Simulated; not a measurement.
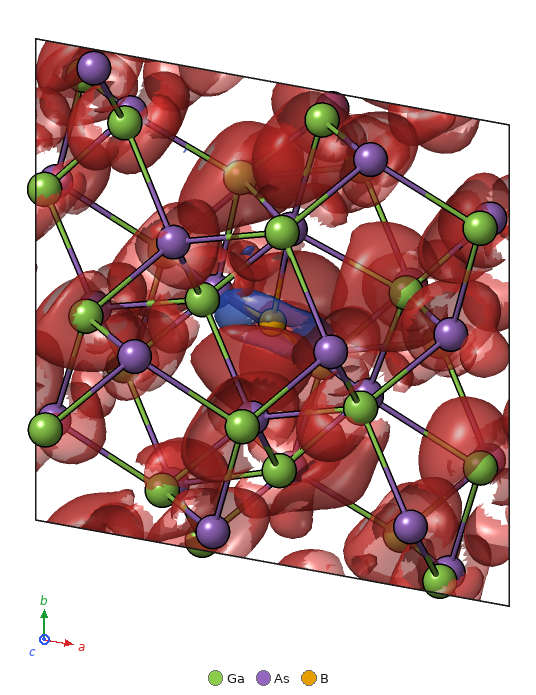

*Interstitial B in GaAs (48-site supercell, charge +1 at the neutral defect's positions). Change of density from the neutral defect, for each electron removed, positive where density is lost: red surfaces at +0.002 and blue ones at −0.002 1/Å³, in the supercell (defect at the centre) seen along the c axis (the regions close to the nuclei are left out). Cores are masked to 0.8 Å (Ga), 0.8 Å (As) and 0.7 Å (B).*

Host space group P6_3mc; k mesh 2×2×2, Gaussian smearing of 0.05 eV; spin-polarised; the charge is compensated by a uniform background, with no correction for the cell's size. The B atom has relaxed 0.6 Å away from where it was put; distances are from its end position. The host cell comes from a database of computed structures, not from a measurement. The defect started at one place with small seeded moments; other sites and spin states weren't tried.

Theory: DFT PBE, scalar-relativistic, plane waves, PAW.

Core electrons are frozen (PAW), so the fields are smoothed inside the atomic spheres.

> Does the defect hold the charge?

The map is the change of the whole density, so it holds the host's screening as well as the carrier: under 10 % of it stands above the even share that like atoms far from the site hold, and about 10 % lies on the four atoms within 2.3 Å of the site, out of 49. Shares are sums over atomic cells sized by the Bader volumes. Neither charge state keeps a moment in this calculation; in the one with an odd electron count both spins share partly filled bands, which isn't shown to be the ground state. The neutral cell has no gap at its Fermi level: its highest electrons sit in a partly filled band, so moments needn't be whole; PBE's narrow gaps, its spreading of carriers and the small cell can add to this.

Timing: 4 timed runs behind this (inputs of 48 to 49 atoms) needed 27 s to 9.9 min of wall time each, on 8 threads of Intel Xeon Platinum 8488C (Sapphire Rapids). Launch command: `dft run input.yaml --threads 8 --pin off --max-ram 16384MiB --backend cpu --events-out ev --progress --plain --runs-dir out`. The machines were shared, so the times are rough. The program was a development build.
